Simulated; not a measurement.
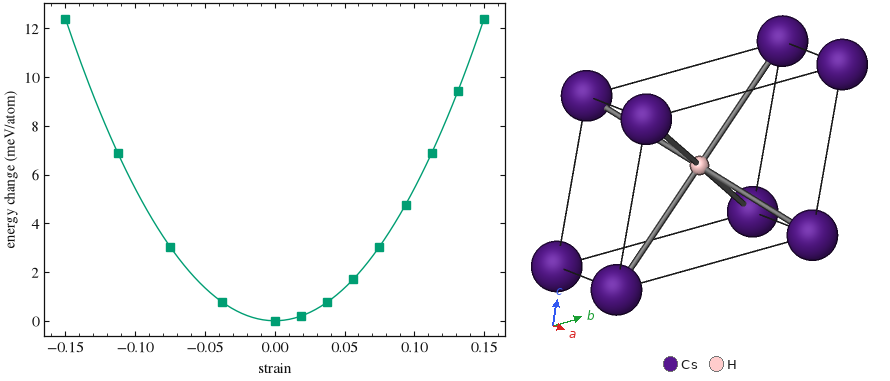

Plotted: energy change against strain for CsH, space group Fm-3m (No. 225). The cell is drawn beside the plot.

The given structure:
```xyz
2
Lattice="0.0000 3.1880 3.1880 3.1880 0.0000 3.1880 3.1880 3.1880 0.0000" Properties=species:S:1:pos:R:3 pbc="T T T"
Cs    0.0000    0.0000    0.0000
H     3.1880    3.1880    3.1880
```

Calculation: homogeneous strain of a crystal along one Voigt pattern with engineering shear, fractional coordinates fixed, by plane-wave density functional theory with PAW datasets, free energies less that of the undisturbed cell, pressure positive in compression; scalar-relativistic. Level: PBEsol, no spin polarisation.

- wave cutoff: 420 eV
- k mesh: 8×8×8
- occupations: Gaussian
- smearing width: 0.05 eV
- k shift: (0, 0, 0) (mesh steps)
- start: as given
- strain pattern: (0, 0, 0, 0, 0, 1) (xx yy zz yz xz xy with engineering shear)

The points at strain −0.1125, −0.0375, 0.075 and 0.15 follow from computed ones by symmetry.

From this curve and the settings, what does the calculation give for the tensile stress summed over the strain pattern, pressure and gap on the k mesh at the same points?

The tensile stress summed over the strain pattern rises from −0.879 GPa at strain −0.1500 to 0.879 GPa at 0.1500, and changes sign near 0.000. The pressure goes from −0.564 GPa at strain −0.1500 to −0.564 GPa at 0.1500, not monotonically, with a high of −0.523 GPa at 0.0000. The gap on the k mesh stays open and runs from 2.060 eV at strain −0.1500 to 2.060 eV at 0.1500, with its largest value, 2.146 eV, at 0.0000.

| strain | tensile stress summed over the strain pattern (GPa) | pressure (GPa) | gap on the k mesh (eV) |
| --- | --- | --- | --- |
| −0.1500 | −0.879 | −0.564 | 2.060 |
| −0.1125 | −0.644 | −0.548 | 2.083 |
| −0.0750 | −0.423 | −0.534 | 2.106 |
| −0.0375 | −0.209 | −0.526 | 2.127 |
| 0.0000 | 0.000 | −0.523 | 2.146 |
| 0.0187 | 0.104 | −0.524 | 2.137 |
| 0.0375 | 0.209 | −0.526 | 2.127 |
| 0.0562 | 0.315 | −0.530 | 2.116 |
| 0.0750 | 0.423 | −0.534 | 2.106 |
| 0.0937 | 0.532 | −0.540 | 2.095 |
| 0.1125 | 0.644 | −0.548 | 2.083 |
| 0.1312 | 0.759 | −0.555 | 2.072 |
| 0.1500 | 0.879 | −0.564 | 2.060 |

Note: reference crystal is not relaxed.

Cost: 9 of the runs behind this (PBEsol single point; inputs of 2 atoms) took 1.3 to 4.5 s of wall time each (median 3.4 s), on one thread (processor not recorded). The program was a development build.
